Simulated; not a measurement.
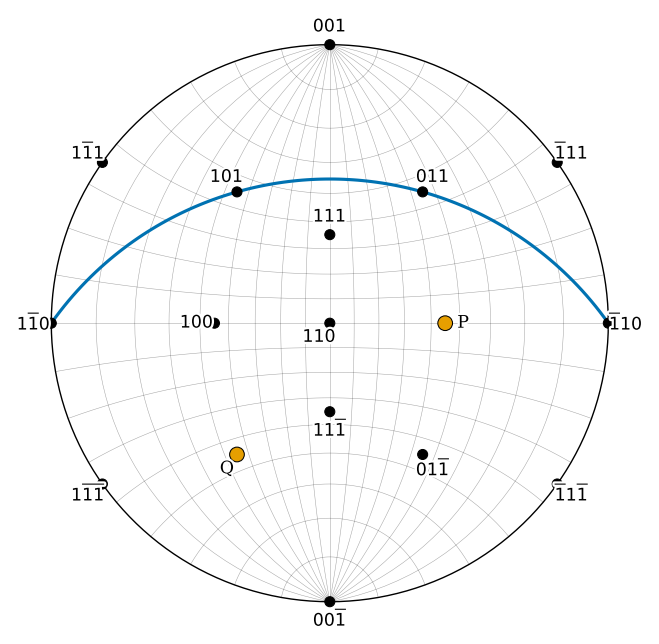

For Ru, the end point of a relaxation with the program, DFT PBE, scalar-relativistic, plane waves, PAW: stereographic projection of plane normals (upper hemisphere) centred on (1 1 0). Symmetry computed with spglib at a tolerance of 0.002 Å; standard conventional cell.

a = 3.810 Å, b = 3.810 Å, c = 3.810 Å, α = 90.00°, β = 90.00°, γ = 90.00°.

Q: Index the poles marked P, Q.

A: P is (0 1 0), 45.0° from the centre; Q is (1 0 −1), 60.0° from the centre.

Q: Which zone does the coloured great circle trace?

A: The zone [1 1 −1]: its poles satisfy h + k − l = 0.

Q: What is the angle between the normals of (1 0 1) and (0 1 1), and what are their d_hkl = 1/|g|?

A: 60.0°; d = 2.694 Å and 2.694 Å.

Timing: the PBE cell relaxation behind this took 12 s of wall time on one thread (processor not recorded). The program was a development build.
